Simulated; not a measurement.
## Field-gradient calculation of Cd26SbTe27 (charge +1) (part 2 of 2)

Cd26SbTe27 (defect cell, 54 atoms in the cell, total charge +1); DFT, PBE, plane-wave PAW, default files, scalar-relativistic, no spin polarisation; cutoff 420 eV, 2×2×2 k-mesh, Fermi–Dirac smearing of 0.01 eV. The structure derives from an entry of the Crystallography Open Database. It belongs to a series of runs on one base structure; here: Sb on a Cd site, charge +1, host positions.

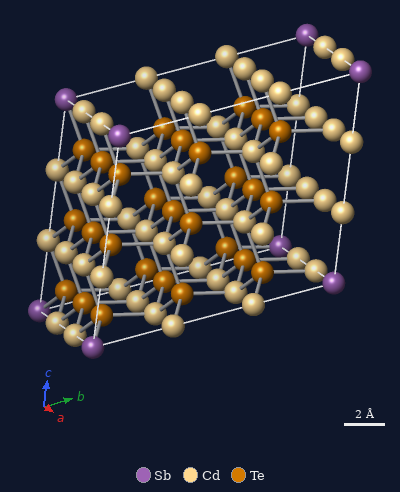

**Figure 1.** The input geometry (ball-and-stick view of the cell of the calculation, seen slightly off an axis). An atom can appear more than once, as a periodic image.

What the program printed, continued:
```
            electrostatic potential = -7704.992281 V   contact ρ = 1035922.154793 e/Å³
  atom  24  Cd V_zz =    +0.280093   η = 0.7729   by run symmetry: allowed
            electrostatic potential = -7704.992281 V   contact ρ = 1035922.154793 e/Å³
  atom  25  Cd V_zz =    -0.330705   η = 0.0000   by run symmetry: allowed
            electrostatic potential = -7704.938035 V   contact ρ = 1035921.916813 e/Å³
  atom  26  Cd V_zz =    +0.280093   η = 0.7729   by run symmetry: allowed
            electrostatic potential = -7704.992281 V   contact ρ = 1035922.154793 e/Å³
  atom  27  Cd V_zz =    -0.330705   η = 0.0000   by run symmetry: allowed
            electrostatic potential = -7704.938035 V   contact ρ = 1035921.916813 e/Å³
  atom  28  Te V_zz =   +17.268417   η = 0.0000   by run symmetry: allowed
            electrostatic potential = -8646.561729 V   contact ρ = 1468725.062213 e/Å³
  atom  29  Te V_zz =    +4.045974   η = 0.2715   by run symmetry: allowed
            electrostatic potential = -8646.998905 V   contact ρ = 1468713.612689 e/Å³
  atom  30  Te V_zz =   +17.268417   η = 0.0000   by run symmetry: allowed
            electrostatic potential = -8646.561729 V   contact ρ = 1468725.062213 e/Å³
  atom  31  Te V_zz =    +4.045974   η = 0.2715   by run symmetry: allowed
            electrostatic potential = -8646.998905 V   contact ρ = 1468713.612689 e/Å³
  atom  32  Te V_zz =    +4.045974   η = 0.2715   by run symmetry: allowed
            electrostatic potential = -8646.998905 V   contact ρ = 1468713.612689 e/Å³
  atom  33  Te V_zz =    -1.856525   η = 0.0941   by run symmetry: allowed
            electrostatic potential = -8647.015875 V   contact ρ = 1468712.405660 e/Å³
  atom  34  Te V_zz =   +17.268417   η = 0.0000   by run symmetry: allowed
            electrostatic potential = -8646.561729 V   contact ρ = 1468725.062213 e/Å³
  atom  35  Te V_zz =    -1.856525   η = 0.0941   by run symmetry: allowed
            electrostatic potential = -8647.015875 V   contact ρ = 1468712.405660 e/Å³
  atom  36  Te V_zz =    -1.856525   η = 0.0941   by run symmetry: allowed
            electrostatic potential = -8647.015875 V   contact ρ = 1468712.405660 e/Å³
  atom  37  Te V_zz =    +4.045974   η = 0.2715   by run symmetry: allowed
            electrostatic potential = -8646.998905 V   contact ρ = 1468713.612689 e/Å³
  atom  38  Te V_zz =    +4.045974   η = 0.2715   by run symmetry: allowed
            electrostatic potential = -8646.998905 V   contact ρ = 1468713.612689 e/Å³
  atom  39  Te V_zz =    -1.856525   η = 0.0941   by run symmetry: allowed
            electrostatic potential = -8647.015875 V   contact ρ = 1468712.405660 e/Å³
  atom  40  Te V_zz =    +4.045974   η = 0.2715   by run symmetry: allowed
            electrostatic potential = -8646.998905 V   contact ρ = 1468713.612689 e/Å³
  atom  41  Te V_zz =    -0.068622   η = 0.0000   by run symmetry: allowed
            electrostatic potential = -8647.104298 V   contact ρ = 1468712.242884 e/Å³
  atom  42  Te V_zz =    -0.068622   η = 0.0000   by run symmetry: allowed
            electrostatic potential = -8647.104298 V   contact ρ = 1468712.242884 e/Å³
  atom  43  Te V_zz =    -1.856525   η = 0.0941   by run symmetry: allowed
            electrostatic potential = -8647.015875 V   contact ρ = 1468712.405660 e/Å³
  atom  44  Te V_zz =    -0.068622   η = 0.0000   by run symmetry: allowed
            electrostatic potential = -8647.104298 V   contact ρ = 1468712.242884 e/Å³
  atom  45  Te V_zz =    -1.856525   η = 0.0941   by run symmetry: allowed
            electrostatic potential = -8647.015875 V   contact ρ = 1468712.405660 e/Å³
  atom  46  Te V_zz =   +17.268417   η = 0.0000   by run symmetry: allowed
            electrostatic potential = -8646.561729 V   contact ρ = 1468725.062213 e/Å³
  atom  47  Te V_zz =    -1.856525   η = 0.0941   by run symmetry: allowed
            electrostatic potential = -8647.015875 V   contact ρ = 1468712.405660 e/Å³
  atom  48  Te V_zz =    -1.856525   η = 0.0941   by run symmetry: allowed
            electrostatic potential = -8647.015875 V   contact ρ = 1468712.405660 e/Å³
  atom  49  Te V_zz =    -1.856525   η = 0.0941   by run symmetry: allowed
            electrostatic potential = -8647.015875 V   contact ρ = 1468712.405660 e/Å³
  atom  50  Te V_zz =    -0.068622   η = 0.0000   by run symmetry: allowed
            electrostatic potential = -8647.104298 V   contact ρ = 1468712.242884 e/Å³
  atom  51  Te V_zz =    -1.856525   η = 0.0941   by run symmetry: allowed
            electrostatic potential = -8647.015875 V   contact ρ = 1468712.405660 e/Å³
  atom  52  Te V_zz =    -1.856525   η = 0.0941   by run symmetry: allowed
            electrostatic potential = -8647.015875 V   contact ρ = 1468712.405660 e/Å³
  atom  53  Te V_zz =    -1.856525   η = 0.0941   by run symmetry: allowed
            electrostatic potential = -8647.015875 V   contact ρ = 1468712.405660 e/Å³
  atom  54  Te V_zz =    +0.000000   η = 0.0000   by run symmetry: forbidden
            electrostatic potential = -8647.075806 V   contact ρ = 1468712.279675 e/Å³
--- Band table (eV) ---
  k-point 0: bands = ["-94.2990", "-94.2990", "-94.2990", "-94.2990", "-94.2990", "-94.2990", "-94.2990", "-94.2990", "-94.2990", "-94.2990", ... 370 levels left out ..., "0.0026", "0.0026", "0.0026", "0.0497", "0.0497", "0.0497", "0.0803", "0.0803", "0.0904", "0.2663", "0.2724", "0.2724", "0.2724", "0.4150", "0.4150", "0.4228", "0.4228", "0.4228", "0.4710", "0.4710", "0.4710", "0.5732", "3.4939", "3.4939", "3.4939", "3.5959", "3.5959", "3.5959", "3.7085",
      "3.7085", "3.7206", "3.7206", "3.7206", "3.9656", "3.9656", "3.9656", "4.0551", "4.1742", "4.1742", "4.1742", "4.3030", "4.3433", "4.3433", "4.4093", "4.4129", "4.4129", "4.4129", "4.6806", "4.6806", "4.6806", "5.0921", "5.0921", "5.2512", "5.2512", "5.2512", "5.2655", "5.2655", "5.2655", "5.2827", "5.8107", "5.8107", "5.8107", "6.2697", "6.2697", "6.2697", "6.3363", "6.3363", "6.3363", "6.4102",
      "6.4102", "6.4102", "6.5243", "6.5243", "6.5474", "6.5474", "6.5474", "6.5491", "6.5491", "6.5491", "6.5872", "6.6115", "6.6115", "6.6115", "7.0890", "7.0890", "7.0890", "7.2548", "7.2548", "7.2780", "7.2780", "7.2780", "7.3454", "7.3454", "7.3454", "7.3687", "7.3687", "7.3687", "7.3689", "7.3689", "7.6165", "7.9509", "7.9509", "7.9509", "9.0031", "9.3685", "9.3685", "9.3685", "9.9734", "9.9735",
      "9.9735", "9.9735", "10.1983", "10.1983", "10.1983", "10.3701", "10.5587", "10.5587", "10.8402", "10.8402", "10.8402", "10.8486", "10.9112", "10.9112", "11.0225", "11.0225", "11.0225", "11.0399", "11.0399", "11.0399", "11.1458", "11.1549", "11.1549", "11.1549", "11.1698", "11.1698", "11.8036", "11.8036", "11.8036", "12.6673", "12.7263", "12.7263", "12.7263", "13.0268", "13.0268", "13.0660", "13.0660", "13.0660", "13.0928", "13.0928",
      "13.0928", "13.1756", "13.1756", "13.1756", "13.2120", "13.2120", "13.2190", "13.2190", "13.2190", "13.2442", "13.2442", "13.2497", "13.2497", "13.2497", "13.2497", "13.2497", "13.2497", "14.0137", "14.0137", "14.0137", "14.2025", "14.2312", "14.2312", "14.2312", "14.2668", "14.4348", "14.4348", "14.4348", "14.7423", "14.7423", "14.7423", "14.8223", "14.8223", "14.8223", "14.8668", "14.8733", "14.8733", "14.8888", "14.8888", "14.8888",
      "14.9421", "14.9421", "14.9559", "15.0220", "15.0220", "15.0220", "15.1285", "15.1285", "15.1285", "15.2152", "15.2152"]
  k-point 1: bands = ["-94.2990", "-94.2990", "-94.2990", "-94.2990", "-94.2990", "-94.2990", "-94.2990", "-94.2990", "-94.2990", "-94.2990", ... 370 levels left out ..., "-0.0236", "-0.0236", "-0.0049", "0.0534", "0.1005", "0.1005", "0.1841", "0.1841", "0.2315", "0.2846", "0.2846", "0.3034", "0.3489", "0.3584", "0.3584", "0.3844", "0.3844", "0.3938", "0.4243", "0.4599", "0.4599", "0.5590", "3.2373", "3.4031", "3.4031", "3.5591", "3.6286", "3.6286", "3.6503",
      "3.6903", "3.6903", "3.7112", "3.7112", "3.7434", "3.8008", "3.8008", "3.8730", "3.8878", "3.8911", "3.8911", "4.3457", "4.4130", "4.4130", "4.7008", "4.7008", "4.7370", "4.8061", "4.9613", "4.9613", "5.4273", "5.4273", "5.4621", "5.5075", "5.5477", "5.5477", "5.6716", "5.6716", "5.6833", "5.7947", "5.9000", "5.9042", "5.9042", "6.0238", "6.0238", "6.1266", "6.1266", "6.1436", "6.1880", "6.2036",
      "6.2262", "6.2262", "6.2444", "6.2760", "6.2760", "6.2795", "6.2924", "6.3090", "6.3090", "6.6315", "6.6315", "6.6357", "6.7143", "6.7143", "6.8174", "6.8241", "6.8241", "6.8311", "6.8715", "6.8715", "6.9203", "7.0517", "7.0517", "7.0987", "7.0987", "7.1249", "7.1503", "7.1699", "7.1699", "7.6458", "7.6458", "7.7576", "7.7576", "8.1095", "9.6208", "9.7331", "9.7331", "9.8887", "9.9213", "10.2104",
      "10.7838", "10.7838", "10.7979", "10.7979", "10.7981", "10.8169", "10.8627", "10.8627", "10.9032", "10.9111", "10.9111", "10.9251", "10.9541", "10.9541", "10.9585", "11.1310", "11.1310", "11.6244", "11.6464", "11.6464", "11.7190", "11.7350", "11.7787", "11.7787", "11.7800", "11.7836", "11.7836", "11.8322", "11.8322", "12.0255", "12.0255", "12.0277", "12.1917", "12.1917", "12.4039", "12.5059", "12.5611", "12.5611", "12.5822", "12.5822",
      "12.6115", "12.6460", "12.8167", "12.8609", "12.8609", "12.9063", "12.9063", "12.9120", "12.9455", "12.9455", "13.1316", "13.1316", "13.2290", "13.2672", "13.2672", "13.6027", "13.6048", "13.6280", "13.6280", "13.6295", "13.6520", "13.6520", "13.7032", "13.7032", "13.7082", "13.7300", "13.7402", "13.7402", "13.8209", "13.8209", "14.0122", "14.0122", "14.1084", "14.1084", "14.1381", "14.1643", "14.3069", "14.3275", "14.3275", "14.3526",
      "14.3526", "14.3575", "14.8045", "14.8045", "14.8205", "14.9355", "14.9355", "14.9997", "15.0569", "15.1442", "15.1442"]
  k-point 2: bands = ["-94.2990", "-94.2990", "-94.2990", "-94.2990", "-94.2990", "-94.2990", "-94.2990", "-94.2990", "-94.2990", "-94.2990", ... 370 levels left out ..., "-0.0220", "0.0196", "0.0257", "0.0257", "0.2002", "0.2224", "0.2273", "0.2273", "0.2413", "0.2575", "0.2575", "0.2620", "0.2949", "0.2986", "0.2986", "0.3019", "0.4170", "0.4673", "0.4673", "0.4731", "0.4812", "0.4986", "3.3001", "3.3001", "3.3857", "3.4939", "3.5401", "3.5440", "3.5440",
      "3.5971", "3.6428", "3.6610", "3.6656", "3.6656", "3.9027", "3.9486", "3.9486", "3.9943", "4.0454", "4.0454", "4.0873", "4.0913", "4.3850", "4.6955", "4.6955", "5.0202", "5.1689", "5.1689", "5.2758", "5.5252", "5.5868", "5.6187", "5.6729", "5.6729", "5.7370", "5.7527", "5.7651", "5.7651", "5.7826", "5.7977", "5.7977", "5.8303", "5.8673", "5.9217", "5.9217", "5.9748", "6.1409", "6.1409", "6.1958",
      "6.2249", "6.2249", "6.2341", "6.2773", "6.2779", "6.4142", "6.4142", "6.4381", "6.4982", "6.5437", "6.5437", "6.5913", "6.6191", "6.6221", "6.6221", "6.6559", "6.6743", "6.6843", "6.6843", "6.7551", "6.7556", "6.8323", "6.8323", "6.8474", "6.8497", "7.2246", "7.2246", "7.3192", "7.3192", "7.5856", "7.5856", "7.5865", "7.6019", "8.3048", "9.4175", "10.0532", "10.0532", "10.5158", "10.5737", "10.5810",
      "10.6262", "10.6995", "10.6995", "10.8050", "10.8099", "10.8099", "10.8107", "10.8298", "10.8360", "10.8360", "10.8399", "11.0789", "11.2779", "11.4687", "11.5085", "11.6249", "11.6249", "11.6371", "11.6517", "11.6517", "11.6624", "11.7215", "11.7215", "11.7319", "11.7490", "11.7622", "11.7641", "11.8675", "11.8675", "12.0297", "12.0711", "12.0711", "12.0959", "12.1170", "12.1559", "12.2092", "12.3983", "12.3983", "12.5186", "12.5538",
      "12.6262", "12.6476", "12.6476", "12.7083", "12.7083", "12.7180", "12.7230", "12.8280", "12.8280", "13.0024", "13.1189", "13.1476", "13.1607", "13.2367", "13.2367", "13.2689", "13.2689", "13.3061", "13.3190", "13.3326", "13.4053", "13.4053", "13.4214", "13.5009", "13.5009", "13.5565", "13.5565", "13.8061", "13.8119", "13.8119", "13.8990", "13.9632", "13.9710", "13.9710", "13.9793", "14.0663", "14.2697", "14.3930", "14.3930", "14.5282",
      "14.6030", "14.6030", "14.6550", "14.7164", "14.7255", "14.7410", "14.7410", "14.9427", "14.9565", "14.9565", "14.9938"]
--- Löwdin populations: 54 sites ---
  site symbol       q [e]
     0     Sb     14.6021
     1     Cd     18.8453
     2     Cd     18.8453
     3     Cd     18.8453
     4     Cd     18.8423
     5     Cd     18.8453
     6     Cd     18.8453
     7     Cd     18.8453
     8     Cd     18.8394
     9     Cd     18.8453
    10     Cd     18.8423
    11     Cd     18.8453
    12     Cd     18.8423
    13     Cd     18.8423
    14     Cd     18.8413
    15     Cd     18.8453
    16     Cd     18.8413
    17     Cd     18.8413
    18     Cd     18.8453
    19     Cd     18.8453
    20     Cd     18.8394
    21     Cd     18.8453
    22     Cd     18.8413
    23     Cd     18.8413
    24     Cd     18.8394
    25     Cd     18.8413
    26     Cd     18.8394
    27     Te     16.6311
    28     Te     16.9141
    29     Te     16.6311
    30     Te     16.9141
    31     Te     16.9141
    32     Te     16.9209
    33     Te     16.6311
    34     Te     16.9209
    35     Te     16.9209
    36     Te     16.9141
    37     Te     16.9141
    38     Te     16.9209
    39     Te     16.9141
    40     Te     16.9226
    41     Te     16.9226
    42     Te     16.9209
    43     Te     16.9226
    44     Te     16.9209
    45     Te     16.6311
    46     Te     16.9209
    47     Te     16.9209
    48     Te     16.9209
    49     Te     16.9226
    50     Te     16.9209
    51     Te     16.9209
    52     Te     16.9209
    53     Te     16.9201
  spilling = 0.006013 (of n_electrons = 966.000000)
```

File populations.tsv:
```
# site	symbol	l	j	q
# orbitals = lowdin
# n_electrons = 966.000000
# spilling = 0.006013
0	Sb	0_5S	-	1.938472
0	Sb	1_5P	-	2.666669
0	Sb	2_4D	-	9.997003
1	Cd	0_4S	-	1.995692
1	Cd	0_5S	-	0.870456
1	Cd	1_4P	-	5.999083
1	Cd	2_4D	-	9.980077
2	Cd	0_4S	-	1.995692
2	Cd	0_5S	-	0.870456
2	Cd	1_4P	-	5.999083
2	Cd	2_4D	-	9.980077
3	Cd	0_4S	-	1.995692
3	Cd	0_5S	-	0.870456
3	Cd	1_4P	-	5.999083
3	Cd	2_4D	-	9.980077
4	Cd	0_4S	-	1.995716
4	Cd	0_5S	-	0.866411
4	Cd	1_4P	-	5.999178
4	Cd	2_4D	-	9.980955
5	Cd	0_4S	-	1.995692
5	Cd	0_5S	-	0.870456
5	Cd	1_4P	-	5.999083
5	Cd	2_4D	-	9.980077
6	Cd	0_4S	-	1.995692
6	Cd	0_5S	-	0.870456
6	Cd	1_4P	-	5.999083
6	Cd	2_4D	-	9.980077
7	Cd	0_4S	-	1.995692
7	Cd	0_5S	-	0.870456
7	Cd	1_4P	-	5.999083
7	Cd	2_4D	-	9.980077
8	Cd	0_4S	-	1.995718
8	Cd	0_5S	-	0.863572
8	Cd	1_4P	-	5.999167
8	Cd	2_4D	-	9.980896
9	Cd	0_4S	-	1.995692
9	Cd	0_5S	-	0.870456
9	Cd	1_4P	-	5.999083
9	Cd	2_4D	-	9.980077
10	Cd	0_4S	-	1.995716
10	Cd	0_5S	-	0.866411
10	Cd	1_4P	-	5.999178
10	Cd	2_4D	-	9.980955
11	Cd	0_4S	-	1.995692
11	Cd	0_5S	-	0.870456
11	Cd	1_4P	-	5.999083
11	Cd	2_4D	-	9.980077
12	Cd	0_4S	-	1.995716
12	Cd	0_5S	-	0.866411
12	Cd	1_4P	-	5.999178
12	Cd	2_4D	-	9.980955
13	Cd	0_4S	-	1.995716
13	Cd	0_5S	-	0.866411
13	Cd	1_4P	-	5.999178
13	Cd	2_4D	-	9.980955
14	Cd	0_4S	-	1.995716
14	Cd	0_5S	-	0.865474
14	Cd	1_4P	-	5.999175
14	Cd	2_4D	-	9.980980
15	Cd	0_4S	-	1.995692
15	Cd	0_5S	-	0.870456
15	Cd	1_4P	-	5.999083
15	Cd	2_4D	-	9.980077
16	Cd	0_4S	-	1.995716
16	Cd	0_5S	-	0.865474
16	Cd	1_4P	-	5.999175
16	Cd	2_4D	-	9.980980
17	Cd	0_4S	-	1.995716
17	Cd	0_5S	-	0.865474
17	Cd	1_4P	-	5.999175
17	Cd	2_4D	-	9.980980
18	Cd	0_4S	-	1.995692
18	Cd	0_5S	-	0.870456
18	Cd	1_4P	-	5.999083
18	Cd	2_4D	-	9.980077
19	Cd	0_4S	-	1.995692
19	Cd	0_5S	-	0.870456
19	Cd	1_4P	-	5.999083
19	Cd	2_4D	-	9.980077
20	Cd	0_4S	-	1.995718
20	Cd	0_5S	-	0.863572
20	Cd	1_4P	-	5.999167
20	Cd	2_4D	-	9.980896
21	Cd	0_4S	-	1.995692
21	Cd	0_5S	-	0.870456
21	Cd	1_4P	-	5.999083
21	Cd	2_4D	-	9.980077
22	Cd	0_4S	-	1.995716
22	Cd	0_5S	-	0.865474
22	Cd	1_4P	-	5.999175
22	Cd	2_4D	-	9.980980
23	Cd	0_4S	-	1.995716
23	Cd	0_5S	-	0.865474
23	Cd	1_4P	-	5.999175
23	Cd	2_4D	-	9.980980
24	Cd	0_4S	-	1.995718
24	Cd	0_5S	-	0.863572
24	Cd	1_4P	-	5.999167
24	Cd	2_4D	-	9.980896
25	Cd	0_4S	-	1.995716
25	Cd	0_5S	-	0.865474
25	Cd	1_4P	-	5.999175
25	Cd	2_4D	-	9.980980
26	Cd	0_4S	-	1.995718
26	Cd	0_5S	-	0.863572
26	Cd	1_4P	-	5.999167
26	Cd	2_4D	-	9.980896
27	Te	0_5S	-	1.860863
27	Te	1_5P	-	4.771543
27	Te	2_4D	-	9.998693
28	Te	0_5S	-	1.891431
28	Te	1_5P	-	5.023498
28	Te	2_4D	-	9.999218
29	Te	0_5S	-	1.860863
29	Te	1_5P	-	4.771543
29	Te	2_4D	-	9.998693
30	Te	0_5S	-	1.891431
30	Te	1_5P	-	5.023498
30	Te	2_4D	-	9.999218
31	Te	0_5S	-	1.891431
31	Te	1_5P	-	5.023498
31	Te	2_4D	-	9.999218
32	Te	0_5S	-	1.890299
32	Te	1_5P	-	5.031419
32	Te	2_4D	-	9.999216
33	Te	0_5S	-	1.860863
33	Te	1_5P	-	4.771543
33	Te	2_4D	-	9.998693
34	Te	0_5S	-	1.890299
34	Te	1_5P	-	5.031419
34	Te	2_4D	-	9.999216
35	Te	0_5S	-	1.890299
35	Te	1_5P	-	5.031419
35	Te	2_4D	-	9.999216
36	Te	0_5S	-	1.891431
36	Te	1_5P	-	5.023498
36	Te	2_4D	-	9.999218
37	Te	0_5S	-	1.891431
37	Te	1_5P	-	5.023498
37	Te	2_4D	-	9.999218
38	Te	0_5S	-	1.890299
38	Te	1_5P	-	5.031419
38	Te	2_4D	-	9.999216
39	Te	0_5S	-	1.891431
39	Te	1_5P	-	5.023498
39	Te	2_4D	-	9.999218
40	Te	0_5S	-	1.890113
40	Te	1_5P	-	5.033287
40	Te	2_4D	-	9.999216
41	Te	0_5S	-	1.890113
41	Te	1_5P	-	5.033287
41	Te	2_4D	-	9.999216
42	Te	0_5S	-	1.890299
42	Te	1_5P	-	5.031419
42	Te	2_4D	-	9.999216
43	Te	0_5S	-	1.890113
43	Te	1_5P	-	5.033287
43	Te	2_4D	-	9.999216
44	Te	0_5S	-	1.890299
44	Te	1_5P	-	5.031419
44	Te	2_4D	-	9.999216
45	Te	0_5S	-	1.860863
45	Te	1_5P	-	4.771543
45	Te	2_4D	-	9.998693
46	Te	0_5S	-	1.890299
46	Te	1_5P	-	5.031419
46	Te	2_4D	-	9.999216
47	Te	0_5S	-	1.890299
47	Te	1_5P	-	5.031419
47	Te	2_4D	-	9.999216
48	Te	0_5S	-	1.890299
48	Te	1_5P	-	5.031419
48	Te	2_4D	-	9.999216
49	Te	0_5S	-	1.890113
49	Te	1_5P	-	5.033287
49	Te	2_4D	-	9.999216
50	Te	0_5S	-	1.890299
50	Te	1_5P	-	5.031419
50	Te	2_4D	-	9.999216
51	Te	0_5S	-	1.890299
51	Te	1_5P	-	5.031419
51	Te	2_4D	-	9.999216
52	Te	0_5S	-	1.890299
52	Te	1_5P	-	5.031419
52	Te	2_4D	-	9.999216
53	Te	0_5S	-	1.889933
53	Te	1_5P	-	5.030958
53	Te	2_4D	-	9.999215
```

Summary:

| quantity | value |
| --- | --- |
| outcome | converged |
| electrons treated | 966 |
| free energy | −409587.9812 eV |
| Fermi energy | 8.659 eV |
| gap on the k-point mesh | 0.70 eV |
| pressure | 4.74 GPa |
| field gradient V_zz (10²¹ V/m²) | Sb 0.0000, Cd 2.40, Cd 2.40, Cd 2.40, Cd −0.36, Cd 2.40, Cd 2.40, Cd 2.40 (the first 8 of 54 sites) |
| largest force (length of the vector) | 1.114 eV/Å |
| hardware | 4 threads of Arm Neoverse V2, 24 GiB of memory available, shared host |
| wall time | 2.3 min (CPU time 8.7 min) |
| peak memory | 6.1 GiB |

Remarks:

Notes on the run: the field gradients leave out spin–orbit coupling. The cell is charged and computed with a neutralising background, so its energy and pressure depend on the cell and aren't those of a real crystal.
